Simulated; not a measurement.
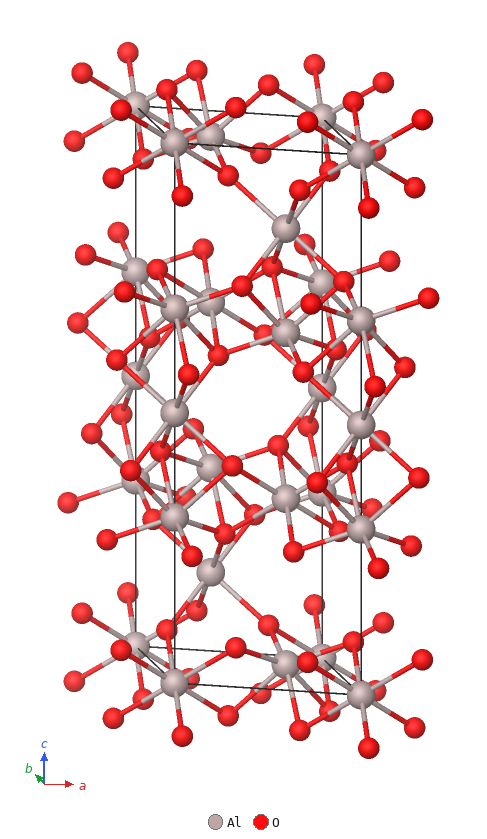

A ball-and-stick rendering, viewed slightly off an axis. Lines trace the edges of the conventional unit cell. A few atoms beyond the faces are included. Cell: a = 4.85 Å, b = 4.85 Å, c = 13.57 Å, α = 90.00°, β = 90.00°, γ = 120.00°.

The cell started as a structure listed in the Materials Project. Earlier steps of the study, as a rule a relaxation of our own, may have changed the cell and positions, so they can lie some per cent off the listed ones. It went into a calculation with the program.

### Characterise what is shown.

It has the composition Al2O3. The atoms follow space group R-3 (No. 148); the Bravais lattice is rhombohedral (trigonal R). In the cell are 12 Al, 18 O, which makes 6 formula units. The Al atoms are each bonded to six O at about 1.8 to 2.0 Å. Each O has four Al at about 1.8 to 2.0 Å. Some metal-metal contacts may not be counted. The bonds build a three-dimensional framework.

Theory: DFT PBE, scalar-relativistic, plane waves, PAW. Numerical settings: plane waves up to 420 eV, k-points about 0.26 Å⁻¹ apart, Gaussian smearing of 0.02 eV, no spin polarisation.

### Is it conducting or gapped at this level?

An insulator at this level, with a gap of 5.66 eV, indirect.

### What are the atomic charges by Bader's partition?

Al +2.54 e; O -1.70 e.

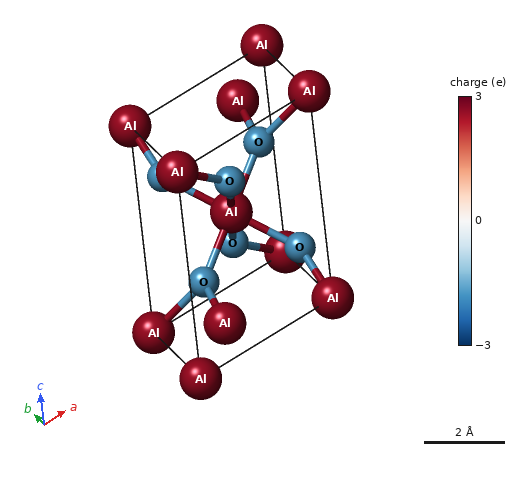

The atoms coloured by those charges. The run's cell of 10 atoms is drawn in a reduced setting, so axes and origin can differ from the first picture.

### Is this the optimised geometry for these settings?

Yes. The largest force is 0.01 eV/Å. The pressure is 0.0 GPa, close to zero.

Cost: the PBE single point behind this (10 atoms in its input) took 5.4 min of wall time on one thread of Intel Xeon at 2.5 GHz (Skylake/Cascade Lake), with a peak memory of 0.56 GiB. The command was `dft run input.yaml --threads 1 --pin off --max-ram 2560MiB --backend cpu --events-out ev --progress --plain --runs-dir out`. The host was shared, and the program was a development build.
